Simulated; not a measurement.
# GaAs (Imm2): settings compared

One crystal, GaAs, is run at these levels: PBE, LDA; tasks: phonons, elastic constants.

Program: an electronic-structure code. These are calculated values, not measurements. Logs are shortened: lines on timing, memory, paths and dates and some standing lists are left out, and cuts for length are marked.

### Step 1. Starting point

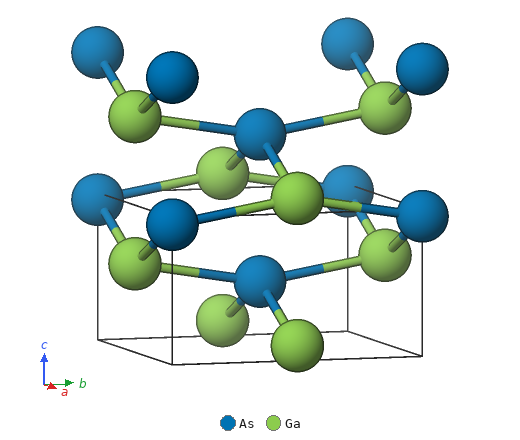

The structure, seen slightly off an axis (arsenic blue, gallium green).

Measurements of this composition are mostly on another form, of space group No. 216.

### Step 2. Phonons, PBE

Contents of input.yaml:

```yaml
crystal:
  lattice:
    - [-2.47805, 2.631704, 1.484833]
    - [2.47805, -2.631704, 1.484833]
    - [2.47805, 2.631704, -1.484833]
  atoms:
    - { symbol: As, position: [0.952416, 0.952416, 0.0] }
    - { symbol: Ga, position: [0.602063, 0.102063, 0.5] }
hamiltonian:
  xc: pbe
  pseudopotentials: { kind: paw }
kpoints:
  mp_grid: { grid: [7, 7, 7] }
scf:
  occupations: { method: fermi_dirac, width: 0.05 }
phonons:
  method: dfpt
```

Potentials or basis: built-in PAW.

Launch:

```
> dft run input.yaml --threads 2 --pin off --max-ram 5632MiB --backend cpu --events-out ev --progress --plain --runs-dir out
```

The program printed:

```text
Warning: RAYON_NUM_THREADS=2 ignored (pool sized by the plan → 2); use --threads N
zone centre: on kpoints.mp_grid the ground state, and the responses unless they are solved on pairs of k-points, stand on 64 of the mesh's 343 k-points, reduced under 4 symmetry operations, with k and −k counted as one. Each operation leaves every solved displacement unchanged or reverses it
Engine: dft, aarch64-unknown-linux-gnu
Pseudopotentials: kind: paw
Pseudopotential: As, paw, valence charge 15, recommended cutoff 420 eV (normal), As.paw
Pseudopotential: Ga, paw, valence charge 13, recommended cutoff 420 eV (normal), Ga.paw
Functional definition: PBE
  parameter kappa = 0.804
  parameter beta = 0.06672455060314922
  exchange = pbe_x(kappa = kappa, mu = beta*pi^2/3)
  correlation = pbe_c(beta = beta)
Crystal: 2 atoms, lattice volume = 38.733 Å³
Basis set: ecut = 420 eV, 777 PW (Γ), exchange–correlation on 54×54×54 points (8 copies of the dense FFT grid, shifted against one another)
Bands: 18, of which v1, the nominal top of the filled ones, is band 14 counted from 1 (13 counted from 0)
Symmetry: 4 space group operations
k-points: 64 of 343 (time reversal used)
Non-local potential: As, projectors of the file, l = 0: 2, l = 1: 2, l = 2: 3, l = 3: 1
Non-local potential: Ga, projectors of the file, l = 0: 2, l = 1: 2, l = 2: 3, l = 3: 1
PAW form: soft (Blöchl's): semilocal exchange-correlation on the pseudo side does not see the compensation charge
PAW one-centre angular grid: As, 590 points (default); XC on 64 Gauss nodes
PAW one-centre angular grid: Ga, 590 points (default); XC on 64 Gauss nodes
Initial density: superposition of atomic densities (neutral atoms: chi_scale 0, normalization atom), corrected by the library's trained network
Initial wavefunctions: pseudopotential atomic-orbital guess
Functional: x = pbe(κ = 0.804, μ = 0.2195149727645171), c = pbe(β = 0.06672455060314922)
SCF iter   1: F=—  HF=-8639.191442 eV  |F-HF|=—  |Δ(HF+E_count)|=         —  Δρ=2.05e-3  dr2=2.17e-3  ethr=1.77e-3  ⟨swp⟩=5.5  Hψ=5339  notcnv=0
preconditioner: auto → Kerker (q_TF=auto, 2.585 Å⁻¹)  [metal: Δε(μ)=0.109 eV  Ē_g=15.137 eV  σ=0.050 eV  W_gap=0.43  n_scr=16 (ndim 8)  ℏωp=25.3 eV  f_vac=0.000  D(μ)=0.38/eV (n_scr^D=0)]
SCF iter   2: F=—  HF=-8639.190719 eV  |F-HF|=—  |Δ(HF+E_count)|=   7.23e-4  Δρ=1.34e-3  dr2=8.48e-4  ethr=7.75e-6  ⟨swp⟩=1.4  Hψ=1725  notcnv=0
SCF iter   3: F=—  HF=-8639.190629 eV  |F-HF|=—  |Δ(HF+E_count)|=   8.96e-5  Δρ=5.17e-4  dr2=8.38e-5  ethr=3.03e-6  ⟨swp⟩=2.0  Hψ=1716  notcnv=0
SCF iter   4: F=—  HF=-8639.190557 eV  |F-HF|=—  |Δ(HF+E_count)|=   7.24e-5  Δρ=1.91e-4  dr2=7.75e-6  ethr=2.99e-7  ⟨swp⟩=2.0  Hψ=1736  notcnv=0
SCF iter   5: F=—  HF=-8639.190551 eV  |F-HF|=—  |Δ(HF+E_count)|=   5.92e-6  Δρ=4.15e-5  dr2=7.41e-7  ethr=2.77e-8  ⟨swp⟩=2.0  Hψ=1683  notcnv=0
SCF iter   6: F=—  HF=-8639.190553 eV  |F-HF|=—  |Δ(HF+E_count)|=   1.81e-6  Δρ=1.25e-5  dr2=6.38e-8  ethr=2.65e-9  ⟨swp⟩=2.0  Hψ=1727  notcnv=0
SCF iter   7: F=—  HF=-8639.190553 eV  |F-HF|=—  |Δ(HF+E_count)|=   2.24e-8  Δρ=1.13e-5  dr2=2.54e-8  ethr=2.28e-10  ⟨swp⟩=2.0  Hψ=2048  notcnv=0
SCF iter   8: F=—  HF=-8639.190553 eV  |F-HF|=—  |Δ(HF+E_count)|=   2.21e-8  Δρ=1.78e-6  dr2=9.65e-10  ethr=9.06e-11  ⟨swp⟩=2.0  Hψ=2032  notcnv=0
SCF iter   9: F=—  HF=-8639.190553 eV  |F-HF|=—  |Δ(HF+E_count)|=  2.53e-10  Δρ=5.63e-7  dr2=5.74e-11  ethr=3.45e-12  ⟨swp⟩=2.0  Hψ=2047  notcnv=0
SCF iter  10: F=-8639.190553 eV  HF=-8639.190553 eV  |F-HF|=1.82e-12  |Δ(HF+E_count)|=  3.64e-12  Δρ=7.56e-8  dr2=2.06e-12  ethr=1.00e-12  ⟨swp⟩=5.4  Hψ=5091  notcnv=0
SCF 1 converged in 10 iterations: F = -8639.190553 eV  dr2 = 2.06e-12
DFPT response loops at Γ: preconditioner auto → Kerker (q_TF=auto, 2.585 Å⁻¹) (partly filled bands, converged f_vac=0.000); β = 1.00, the filter's whole step (`scf.mixing.beta` (0.50) is not read by the response loops under this deck's `scf.mixing.preconditioner`; to damp them name `kerker` or `kerker_dos`, under which they read `scf.mixing.beta`, and type it under 1.00, their step now; both keys bind the ground state too); Broyden in place of MSR1
SCF converged after 10 iterations
Free energy (F): -8639.190553 eV
Harris-Foulkes:  -8639.190553 eV  (|F-HF|=1.82e-12)
Internal energy: -8639.187419 eV  (E = F + TS)
E sigma→0 (E₀):  -8639.188986 eV
Entropy (-TS):   -0.003134 eV (-1.567 meV/atom)
Fermi energy:    10.618665 eV
--- Per-component energies (eV) ---
  E_band       = -252.980682
  E_kinetic    = 217.232236
  E_local      = -3344.594475  (includes V_loc(G=0)·N_el)
  E_nonlocal   = -247.448417
  E_hartree    = 1717.179909
  E_xc         = -148.384163
  E_vxc        = -137.185435  (∫ρ·V_xc dr)
  E_paw        = -3821.688866  (= ΣΔE_a)
  E_vpaw       = -175.344265  (= ΣTr[D̂ρ^β])
  E_aug_tail   = -0.000102  (compensation charges beyond the density's cutoff)
  E_ewald      = -3011.483541
  E_smearing   = -0.003134  (= −TS)
  E_closure    = -0.000000  (closes the sum)
  Σ components = -8639.190553   (vs F -8639.190553, Δ=0.00e0)
--- Band table (eV; the first three rows and the last of 64) ---
  k-point 0: bands = ["-25.2330", "-25.1969", "-25.1816", "-25.1381", "-25.1359", "-4.3948", "-4.2476", "-4.2379", "-4.2088", "-4.1873", "-2.8282", "7.5790", "8.3026", "8.6660", "14.5960", "14.8359", "18.2410", "19.2108"]
  k-point 1: bands = ["-25.2330", "-25.1969", "-25.1815", "-25.1382", "-25.1355", "-4.3898", "-4.2447", "-4.2428", "-4.2087", "-4.1862", "-2.6427", "5.7290", "8.7164", "9.9368", "14.6693", "15.5083", "16.9685", "18.2423"]
  k-point 2: bands = ["-25.2329", "-25.1967", "-25.1813", "-25.1384", "-25.1348", "-4.3813", "-4.2585", "-4.2333", "-4.2095", "-4.1826", "-2.1223", "3.6666", "9.3148", "11.2729", "14.1290", "15.0733", "16.1400", "18.7425"]
  k-point 63: bands = ["-25.2329", "-25.1962", "-25.1808", "-25.1396", "-25.1324", "-4.4166", "-4.3760", "-4.1986", "-4.1904", "-4.1753", "-0.2635", "3.8685", "5.0711", "6.5700", "13.4753", "16.9249", "20.8478", "20.9337"]
--- Phonons (Γ-DFPT): 6 representative perturbations + reference, on 64 of 343 k-points (Σ response iterations 19) ---
  k mesh reduced under 4 symmetry operations, with k and −k counted as one. Each operation leaves every solved displacement unchanged or reverses it
  ASR residual: 4.765e-5 → 0.000e0 eV/Å²; symmetrization residual: 1.718e-5 eV/Å²
  ASR residual per site (eV/Å²): 4.18e-5 4.77e-5
  Γ frequencies (cm⁻¹): 0.00 0.00 0.00 68.28 147.98 162.97
  non-analytic LO–TO correction: not included (Born effective charges unavailable; polar crystals: no LO–TO splitting at Γ)
```

It took 21 s on 2 threads of Arm Neoverse V1, shared host; peak memory 0.47 GiB.

What came out:

* Free energy: -8639.1906 eV
* Band gap on the k mesh: none (metal or under the smearing width)
* Highest phonon frequency at Γ: 163 cm⁻¹

Phonon frequencies in cm⁻¹ (negative: imaginary):
```csv
q point,frequencies
"(0.000, 0.000, 0.000)",0 0 0 68 148 163
```

### Step 3. Phonons, LDA

input.yaml, as its differences from that of step 2:

```diff
@@ -9,3 +9,3 @@
 hamiltonian:
-  xc: pbe
+  xc: lda
   pseudopotentials: { kind: paw }
```

Potentials or basis: built-in PAW.

Launch:

```
> dft run input.yaml --threads 2 --pin off --max-ram 5632MiB --backend cpu --events-out ev --progress --plain --runs-dir out
```

The program printed:

```text
Warning: RAYON_NUM_THREADS=2 ignored (pool sized by the plan → 2); use --threads N
zone centre: on kpoints.mp_grid the ground state, and the responses unless they are solved on pairs of k-points, stand on 64 of the mesh's 343 k-points, reduced under 4 symmetry operations, with k and −k counted as one. Each operation leaves every solved displacement unchanged or reverses it
[... 4 set-up lines as earlier in the session ...]
Functional definition: SPW92
  exchange = slater_x
  correlation = pw_c
Crystal: 2 atoms, lattice volume = 38.733 Å³
Basis set: ecut = 420 eV, 777 PW (Γ), exchange–correlation on 54×54×54 points (8 copies of the dense FFT grid, shifted against one another)
[... 47 lines left out ...]
  E_smearing   = -0.003082  (= −TS)
  E_closure    = -0.000000  (closes the sum)
  Σ components = -8480.672622   (vs F -8480.672622, Δ=0.00e0)
--- Band table (eV; the first three rows and the last of 64) ---
  k-point 0: bands = ["-25.6559", "-25.6205", "-25.6057", "-25.5661", "-25.5632", "-4.8029", "-4.6581", "-4.6493", "-4.6176", "-4.5961", "-3.1805", "7.1110", "7.9837", "8.3460", "14.3220", "14.4385", "17.8183", "18.7605"]
  k-point 1: bands = ["-25.6559", "-25.6204", "-25.6056", "-25.5662", "-25.5629", "-4.7981", "-4.6558", "-4.6534", "-4.6174", "-4.5949", "-2.9956", "5.3373", "8.3964", "9.5477", "14.2761", "15.2188", "16.5895", "17.8136"]
  k-point 2: bands = ["-25.6559", "-25.6203", "-25.6054", "-25.5664", "-25.5621", "-4.7899", "-4.6696", "-4.6438", "-4.6182", "-4.5913", "-2.4776", "3.2961", "8.9960", "10.8771", "13.7505", "14.6992", "15.7434", "18.4253"]
  k-point 63: bands = ["-25.6559", "-25.6197", "-25.6048", "-25.5676", "-25.5598", "-4.8249", "-4.7845", "-4.6075", "-4.6012", "-4.5841", "-0.6410", "3.4949", "4.7654", "6.2193", "13.1039", "16.5917", "20.3677", "20.4810"]
--- Phonons (Γ-DFPT): 6 representative perturbations + reference, on 64 of 343 k-points (Σ response iterations 19) ---
  k mesh reduced under 4 symmetry operations, with k and −k counted as one. Each operation leaves every solved displacement unchanged or reverses it
  ASR residual: 7.497e-5 → 0.000e0 eV/Å²; symmetrization residual: 1.519e-5 eV/Å²
  ASR residual per site (eV/Å²): 7.50e-5 5.39e-5
  Γ frequencies (cm⁻¹): 0.00 0.00 0.00 67.08 133.13 148.64
  non-analytic LO–TO correction: not included (Born effective charges unavailable; polar crystals: no LO–TO splitting at Γ)
```

second_order_force_constants.tsv:

```text
# format = dft-second-order-force-constants/2
# a1_ang = -2.47805e0 2.631704e0 1.484833e0
[... 26 lines left out ...]
0	1	0	0	0	1	-2.3536916087609256e0	9.466330862652142e-30	-9.071900410041636e-30	9.466330862652142e-30	-2.934138594229297e0	-1.9605531090090088e-16	-9.071900410041636e-30	-1.9605531090090088e-16	-5.976799062399503e-1
1	0	0	0	0	0	-2.3536916087609256e0	9.466330862652142e-30	-9.071900410041636e-30	9.466330862652142e-30	-2.934138594229297e0	-1.9605531090090088e-16	-9.071900410041636e-30	-1.9605531090090088e-16	-5.976799062399503e-1
1	1	0	0	0	1	2.3536916087609256e0	-9.466330862652142e-30	9.071900410041636e-30	-9.466330862652142e-30	2.934138594229297e0	1.9605531090090088e-16	9.071900410041636e-30	1.9605531090090088e-16	5.976799062399503e-1
```

Wall time 21 s (2 threads of Arm Neoverse V1, shared host); peak memory 0.46 GiB.

What came out:

```
Free energy                   : -8480.6726 eV
Band gap on the k mesh        : none (metal or under the smearing width)
Highest phonon frequency at Γ : 149 cm⁻¹
```

Levels at points of the mesh, in eV from the Fermi level:
```csv
k point,band 10,band 11,band 12,band 13,band 14,band 15,band 16,band 17,band 18
"(0.00, 0.00, 0.00)",-14.84,-13.42,-3.13,-2.26,-1.90,4.08,4.20,7.58,8.52
```

Phonon frequencies in cm⁻¹ (negative: imaginary):
| q point | frequencies |
| --- | --- |
| (0.000, 0.000, 0.000) | 0 0 0 67 133 149 |

Caveat: the PAW data sets come from PBE, with cores solved anew for the run's functional, which leaves a small shift of forces and pressure.

### Step 4. Elastic constants, LDA

input.yaml, as its differences from that of step 3:

```diff
@@ -15,3 +15,7 @@
   occupations: { method: fermi_dirac, width: 0.05 }
-phonons:
-  method: dfpt
+output:
+  forces: true
+  stress: true
+elastic:
+  mode: relaxed_ion
+  stencil: two_point
```

Launch:

```
> dft run input.yaml --threads 2 --pin off --max-ram 5632MiB --backend cpu --events-out ev --progress --plain --runs-dir out
```

Wall time 2.5 min (2 threads of Arm Neoverse V1, shared host); peak memory 0.41 GiB.

It converged, with:

| Item | Value |
| --- | --- |
| Free energy | -8480.6732 eV |
| Pressure | -5.5 GPa |
| Band gap on the k mesh | none (metal or under the smearing width) |
| Voigt bulk modulus | 57 GPa |

Stress tensor (GPa, compression positive):
```
-2.87  0.00  0.00
 0.00 -4.48  0.00
 0.00  0.00 -9.01
```

Levels at points of the mesh, in eV from the Fermi level:
```
           k point  band 10  band 11  band 12  band 13  band 14  band 15  band 16  band 17  band 18
(0.00, 0.00, 0.00)   -14.83   -13.42    -3.13    -2.28    -1.87     4.08     4.20     7.52     8.59
```

Elastic tensor in Voigt notation (GPa, in the Cartesian axes of the cell as first typed):
```
115  39  44   0   0   0
 38 143  21   0   0   0
 38  16  56   0   0   0
  0   0   0  48   0   0
  0   0   0   0  30   0
  0   0   0   0   0  72
```

Caveat: the cell is more than 3 GPa from zero pressure, which shifts response properties; elastic constants of metals need much finer meshes, so these are rough; the PAW data sets come from PBE, with cores solved anew for the run's functional, which leaves a small shift of forces and pressure.

### Step 5. Overview

```csv
task,level,atoms under strain,gap on the mesh (eV)
phonons,PBE,-,none
phonons,LDA,-,none
elastic constants,LDA,relaxed,none
```

Alike in all rows: potentials or basis built-in PAW; no spin polarisation; cell as given; k mesh 7 × 7 × 7; cutoff (eV) 420; smearing fermi-dirac 0.05 eV.

Every run on the cell as given and a fine mesh finds a metal.

Caveats: the PAW data sets come from PBE, with cores solved anew for the run's functional, which leaves a small shift of forces and pressure (some runs); the cell is more than 3 GPa from zero pressure, which shifts response properties (some runs); elastic constants of metals need much finer meshes, so these are rough (some runs).

Total energies depend on the potentials used, so only differences within one code and one set of settings carry meaning.
